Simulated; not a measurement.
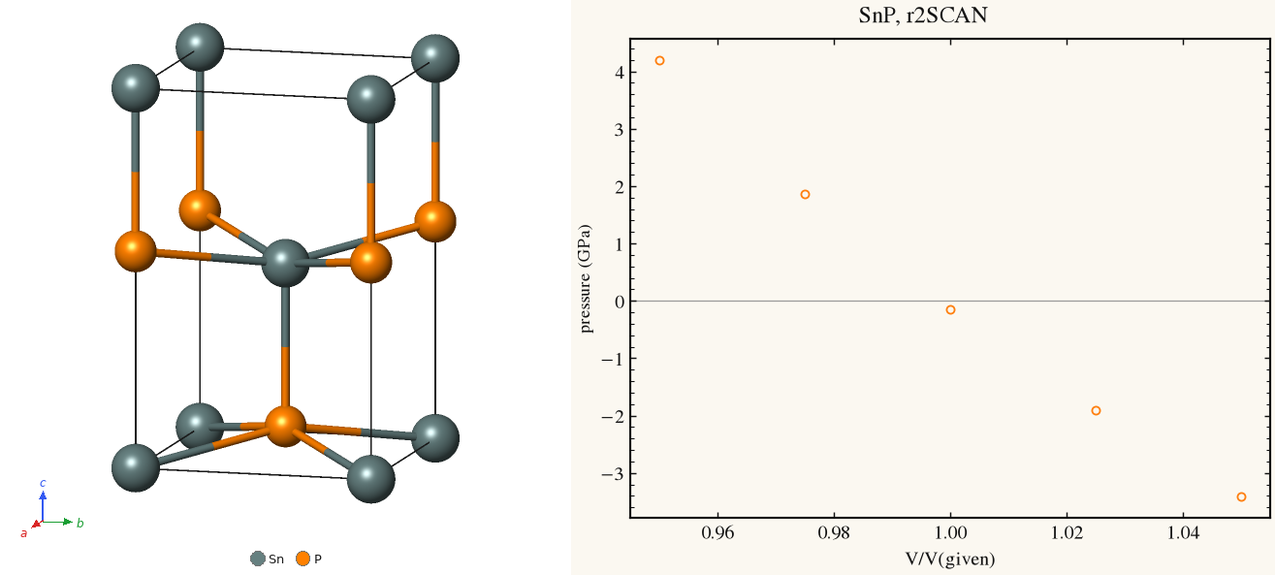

The plot gives the computed pressure against V/V(given) for SnP, space group I4mm (No. 107). The conventional cell is drawn beside the plot.

Cell as given: a = 4.073 Å, b = 4.073 Å, c = 4.073 Å, α = 123.73°, β = 123.73°, γ = 83.64°; 2 atoms.

Computed with an electronic-structure code: periodic Kohn-Sham DFT of a crystal at fixed atoms, scaled to the stated factor times the given cell; pressure positive in compression. Level: r2SCAN.

- method: all-electron LAPW
- relativity: scalar
- k mesh: 12×12×12
- occupations: Fermi–Dirac
- smearing width: 0.08 eV
- basis error target: 0.5 (meV/atom)
- nucleus: Gaussian

V(given) is 22.38 Å³/atom.

Give the values behind the plot as a table.

```csv
V/V(given),pressure (GPa)
0.950,4.189
0.975,1.858
1.000,-0.155
1.025,-1.897
1.050,-3.407
```

Note: the atomic fractions, and in a volume scan the shape, are frozen while scaling, which makes layered, chain and framework solids too stiff.

Run times: 5 timed runs behind this (inputs of 2 atoms) took 49 to 61 s of wall time each (median 51 s), on one thread (processor not recorded). The program was a development build.
